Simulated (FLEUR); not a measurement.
# Hf: 5 runs along one coordinate

System: Hf (Fm-3m, 1 atom in the cell).
Method: Kohn-Sham DFT of a periodic cell, r2SCAN, all-electron, no spin polarisation (FLEUR MaX-R8.1 (later development tree)).

The 5 runs differ only in the geometry, by an even scaling of the cell at fixed fractional positions. The structure derives from an entry of the Crystallography Open Database.

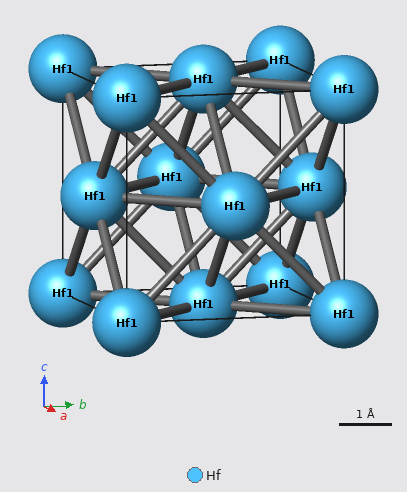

Figure 1. The structure of run 3 (ball-and-stick view of the cell 4 times as large as that of the calculation, set on its symmetry axes, seen slightly off an axis; atoms are numbered from 1 in the order of the input).

**Input of run 3**
```
<?xml version="1.0" encoding="UTF-8" standalone="no"?>
<fleurInput fleurInputVersion="0.39">
   <comment>
      Hf                                                                                                  
   </comment>
   <calculationSetup>
      <cutoffs Kmax="4.1" Gmax="12.7" GmaxXC="12.7" numbands="0"/>
      <scfLoop itmax="80" minDistance="0.0001" maxIterBroyd="30" imix="Anderson" alpha="0.05" precondParam="0.0" spinf="2.0" sdNocoIR="T"/>
      <coreElectrons ctail="F" frcor="F" kcrel="0" coretail_lmax="0"/>
      <xcFunctional name="LibXC" relativisticCorrections="F">
         <LibXCName exchange="mgga_x_r2scan" correlation="mgga_c_r2scan"/>
         <AuxGGA exchange="117" correlation="130"/>
      </xcFunctional>
      <magnetism jspins="1"/>
      <soc l_soc="F" theta="0.0" phi="0.0" spav="F"/>
      <expertModes spex="0" secvar="F"/>
      <geometryOptimization l_f="F" forcealpha="1.0" forcemix="BFGS" epsdisp="0.00001" epsforce="0.00001"/>
      <ldaU l_linMix="F" mixParam="0.05" spinf="1.0"/>
   </calculationSetup>
   <cell>
      <bzIntegration valenceElectrons="26.0" mode="hist" fermiSmearingEnergy="0.00183747">
         <kPointListSelection listName="default-1"/>
         <!-- k-points included here -->
         <xi:include xmlns:xi="http://www.w3.org/2001/XInclude" href="kpts.xml"> </xi:include>
      </bzIntegration>
      <!-- symmetry operations included here -->
      <xi:include xmlns:xi="http://www.w3.org/2001/XInclude" href="sym.xml"> </xi:include>
      <bulkLattice scale="1.0">
         <bravaisMatrix>
            <row-1>    0.0000000000000000     4.1951919966120004     4.1951919966120004</row-1>
            <row-2>    4.1951919966120004     0.0000000000000000     4.1951919966120004</row-2>
            <row-3>    4.1951919966120004     4.1951919966120004     0.0000000000000000</row-3>
         </bravaisMatrix>
      </bulkLattice>
   </cell>
   <atomSpecies>
      <species name="Hafnium (Hf)" element="Hf" atomicNumber="72">
         <mtSphere radius="2.66" gridPoints="879" logIncrement="0.015"/>
         <atomicCutoffs lmax="10" lnonsphr="10"/>
         <electronConfig flipSpins="F">
            <coreConfig>(1s1/2) (2s1/2) (2p1/2) (2p3/2) (3s1/2) (3p1/2) (3p3/2) (4s1/2) (3d3/2) (3d5/2) (4p1/2) (4p3/2) (4d3/2) (4d5/2)</coreConfig>
            <valenceConfig>(5s1/2) (5p1/2) (5p3/2) (6s1/2) (4f5/2) (4f7/2) (5d3/2) (5d5/2)</valenceConfig>
            <stateOccupation state="(5d3/2)" spinUp="0.400000" spinDown="0.400000"/>
            <stateOccupation state="(5d5/2)" spinUp="0.600000" spinDown="0.600000"/>
         </electronConfig>
         <energyParameters s="6" p="6" d="5" f="4"/>
         <lo type="SCLO" l="0" n="5" eDeriv="0"/>
         <lo type="SCLO" l="1" n="5" eDeriv="0"/>
         <lo type="SCLO" l="2" n="5" eDeriv="2"/>
         <lo type="SCLO" l="3" n="4" eDeriv="2"/>
      </species>
   </atomSpecies>
   <atomGroups>
      <atomGroup species="Hafnium (Hf)">
         <relPos label="                   1">.0000000000 .0000000000 .0000000000</relPos>
         <force calculate="T" relaxXYZ="TTT"/>
      </atomGroup>
   </atomGroups>
   <output dos="F" band="F" slice="F">
      <checks vchk="F" cdinf="F"/>
      <bandDOS minEnergy="-.5*Htr" maxEnergy="0.5*Htr" sigma="0.015" storeEVData="T"/>
      <vacuumDOS vacdos="F" integ="F" star="F" nstars="0" locx1="0.0" locy1="0.0" locx2="0.0" locy2="0.0" nstm="0" tworkf="0.0"/>
      <unfoldingBand unfoldBand="F" supercellX="1" supercellY="1" supercellZ="1"/>
      <plotting iplot="0" polar="F">
         <plot TwoD="T" vec1="  1.0  0.0  0.0" vec2="  0.0  1.0  0.0" vec3="  0.0  0.0  1.0" zero="  0.0  0.0  0.0" file="plot"/>
      </plotting>
      <chargeDensitySlicing numkpt="0" minEigenval="0.0" maxEigenval="0.0" nnne="0" pallst="F"/>
      <specialOutput eonly="F"/>
      <moessbauerParams electricFieldGradient="T" isomerShift="T" coreHyperfine="T" valenceHyperfine="T"/>
      <magneticCircularDichroism mcd="F" energyLo="-10.0" energyUp="0.0"/>
   </output>
  <!-- We include the file relax.xml here to enable relaxations (see documentation) -->
  <xi:include xmlns:xi="http://www.w3.org/2001/XInclude" href="relax.xml"> <xi:fallback/> </xi:include>
</fleurInput>
```

Run 2 has the same physical settings and fractional positions; its lattice vectors (Å) are:
```
   0.000000    2.189996    2.189996
   2.189996    0.000000    2.189996
   2.189996    2.189996    0.000000
```

**Results, with one run withheld**

| run | volume per atom (Å³) | free energy per atom, from the lowest run given (meV) |
| --- | --- | --- |
| 1 | 20.569 | 50.99 |
| 2 | 21.007 | ? |
| 3 | 21.882 | 2.27 |
| 4 | 22.757 | 0.00 |
| 5 | 23.195 | 6.29 |

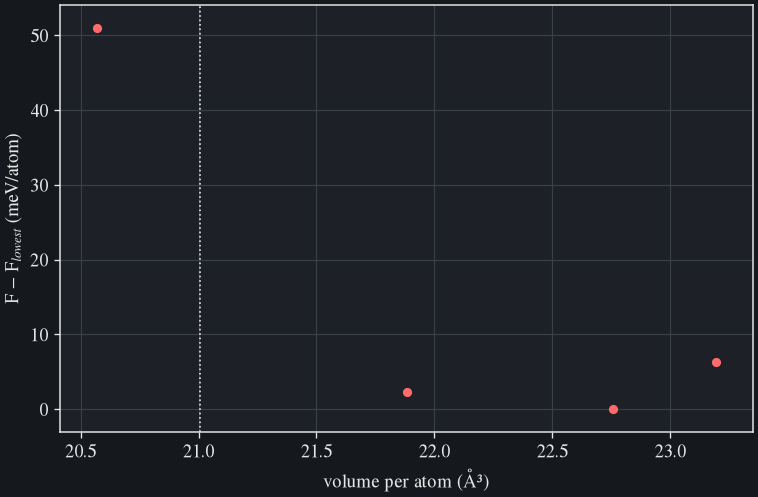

Figure 2. Free energy per atom of the runs given; the dotted line marks run 2.

Fit the runs given and predict run 2.

A quadratic polynomial in V^(−2/3) (the Birch–Murnaghan form), fitted to the 4 runs given, misses them by under 0.01 meV per atom. With x = V^(−2/3) − 0.12713 Å⁻², it reads F = 0.055075 + 2530.7 x + 9.6309e+05 x² (meV per atom). At run 2 it gives 27.87 meV per atom, and the run itself gives 27.83. The fit has its minimum at 22.408 Å³ per atom, where V d²F/dV² gives 96.9 GPa: the bulk modulus at this level, since symmetry fixes the shape and the positions.

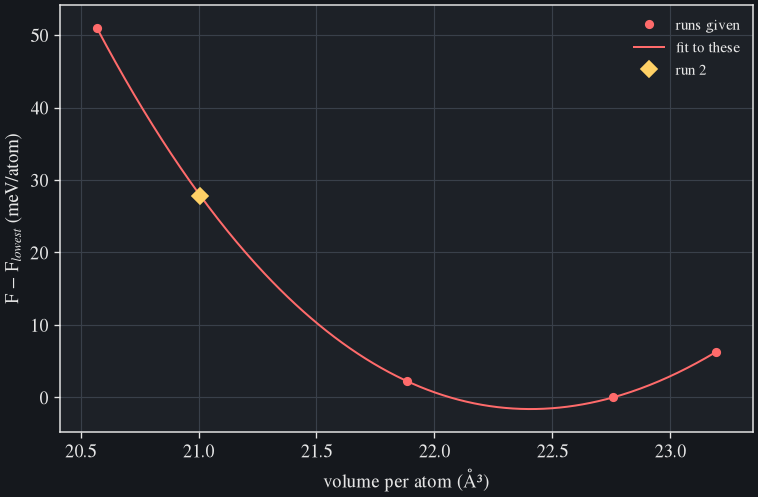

Figure 3. The fit and the withheld run.

**End of the output (run 2)**
```
[...]
The functional 'Perdew, Burke & Ernzerhof' is a correlation functional, it belongs to the 'GGA' family and is defined in the reference(s):
[1] J. P. Perdew, K. Burke, and M. Ernzerhof.,  Phys. Rev. Lett. 77, 3865 (1996)
[2] J. P. Perdew, K. Burke, and M. Ernzerhof.,  Phys. Rev. Lett. 78, 1396 (1997)
 Using same functional for VXC and EXC

 Iteration:    11   Distance:       0.01275366 me/bohr^3
The functional 'Hammer, Hansen, and Norskov' is an exchange functional, it belongs to the 'GGA' family and is defined in the reference(s):
[1] B. Hammer, L. B. Hansen, and J. K. Nørskov.,  Phys. Rev. B 59, 7413 (1999)
The functional 'Perdew, Burke & Ernzerhof' is a correlation functional, it belongs to the 'GGA' family and is defined in the reference(s):
[1] J. P. Perdew, K. Burke, and M. Ernzerhof.,  Phys. Rev. Lett. 77, 3865 (1996)
[2] J. P. Perdew, K. Burke, and M. Ernzerhof.,  Phys. Rev. Lett. 78, 1396 (1997)
 Using same functional for VXC and EXC

 Iteration:    12   Distance:       0.00033985 me/bohr^3
The functional 'Hammer, Hansen, and Norskov' is an exchange functional, it belongs to the 'GGA' family and is defined in the reference(s):
[1] B. Hammer, L. B. Hansen, and J. K. Nørskov.,  Phys. Rev. B 59, 7413 (1999)
The functional 'Perdew, Burke & Ernzerhof' is a correlation functional, it belongs to the 'GGA' family and is defined in the reference(s):
[1] J. P. Perdew, K. Burke, and M. Ernzerhof.,  Phys. Rev. Lett. 77, 3865 (1996)
[2] J. P. Perdew, K. Burke, and M. Ernzerhof.,  Phys. Rev. Lett. 78, 1396 (1997)
 Using same functional for VXC and EXC

 Iteration:    13   Distance:       0.00024404 me/bohr^3
The functional 'Hammer, Hansen, and Norskov' is an exchange functional, it belongs to the 'GGA' family and is defined in the reference(s):
[1] B. Hammer, L. B. Hansen, and J. K. Nørskov.,  Phys. Rev. B 59, 7413 (1999)
The functional 'Perdew, Burke & Ernzerhof' is a correlation functional, it belongs to the 'GGA' family and is defined in the reference(s):
[1] J. P. Perdew, K. Burke, and M. Ernzerhof.,  Phys. Rev. Lett. 77, 3865 (1996)
[2] J. P. Perdew, K. Burke, and M. Ernzerhof.,  Phys. Rev. Lett. 78, 1396 (1997)
 Using same functional for VXC and EXC

 Iteration:    14   Distance:       0.00002538 me/bohr^3

 ********************************************************************
 Run finished successfully
 Stop message:
   all done
 ********************************************************************
```

Notes: Spin–orbit coupling is left out, which matters for Hf.

Wall-clock times: r2SCAN equation of state (4 runs), 18 to 19 s each; r2SCAN band structure, 21 s. They ran on one thread of Arm Neoverse V2. Launch command of the longest: `inpgen -f crystal.txt -profile fastHighL; fleur_MPI; fleur_MPI (bands)`. Each time covers all that its run computed. The hosts were shared with other jobs, which can slow a run.
